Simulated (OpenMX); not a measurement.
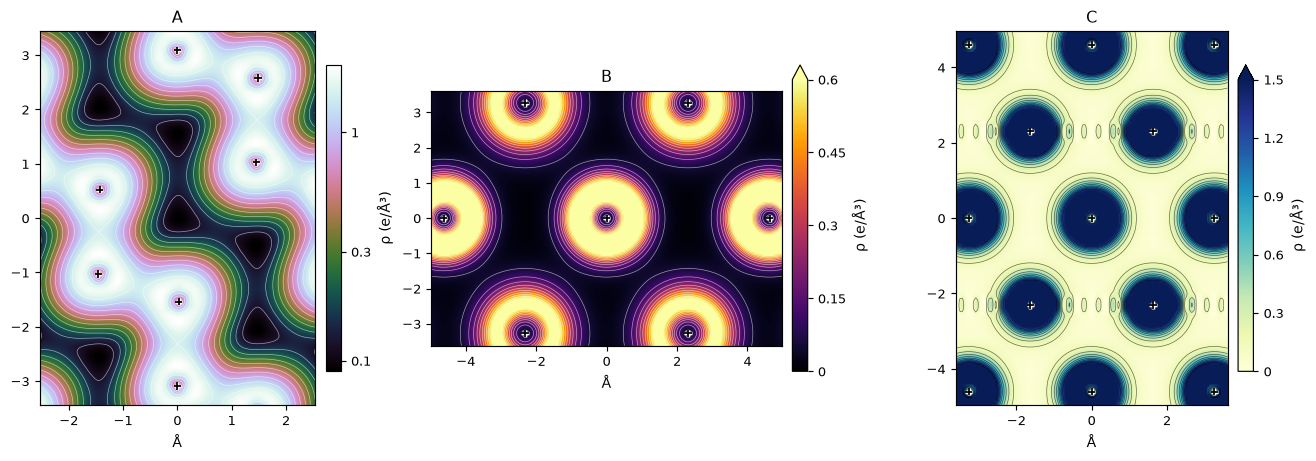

The valence electron density of 3 systems, each on a plane through atoms (crosses mark nuclei in the plane).

All numbers below come from Kohn-Sham DFT of a periodic cell, PBE with D4, OpenMX 2013 PBE set in OpenMX 3.8.5.

System 1: C, the (010) plane of the standardised cell. Space group P-1; changed on purpose from its base cell (atoms moved at random by about 0.02 A); not relaxed (largest force 1.2 eV/Å).

```yaml
crystal:
  lattice:
    - [1.78337, 3.56674, -1.78337]
    - [-1.78337, 0.00000, -1.78337]
    - [-1.78337, 0.00000, 1.78337]
  atoms:
    - { symbol: C, position: [0.36964, 0.50000, 0.62311] }
    - { symbol: C, position: [0.86964, 0.00000, 0.62311] }
    - { symbol: C, position: [0.12725, 0.99689, 0.37689] }
    - { symbol: C, position: [0.62725, 0.49689, 0.37689] }
```

System 2: KF, the (101) plane of the conventional cell. Space group Pm-3m; a structure from a database of computed crystals, not necessarily the ambient phase.

```
CELL_PARAMETERS angstrom
3.25895 0.00000 0.00000
0.00000 3.25895 0.00000
0.00000 0.00000 3.25895
ATOMIC_POSITIONS crystal
K 0.00000 0.00000 0.00000
F 0.50000 0.50000 0.50000
```

System 3: CsI, the (11̄0) plane of the conventional cell. Space group Pm-3m.

```yaml
crystal:
  lattice:
    - [4.62680, 0.00000, 0.00000]
    - [0.00000, 4.62680, 0.00000]
    - [0.00000, 0.00000, 4.62680]
  atoms:
    - { symbol: Cs, position: [0.00000, 0.00000, 0.00000] }
    - { symbol: I, position: [0.50000, 0.50000, 0.50000] }
```

Which map belongs to which system?

Panel A is system 1, C: the plane holds C. C–C (1.55 Å): the density is about 1.5 e/Å³ at the midpoint. Panel B is system 3, CsI: the plane holds Cs and I. Cs–I (4.01 Å): ρ at the midpoint is about 0.05 e/Å³. Panel C is system 2, KF: the plane holds K and F. K–F (2.82 Å): the density is about 0.09 e/Å³ at the midpoint.

Timing: 3 timed runs behind this (inputs of 2 atoms) took 43 s to 18 min of wall time each, on one thread of Arm Neoverse N1 or Arm Neoverse V1. The hosts were shared, so the times are rough.
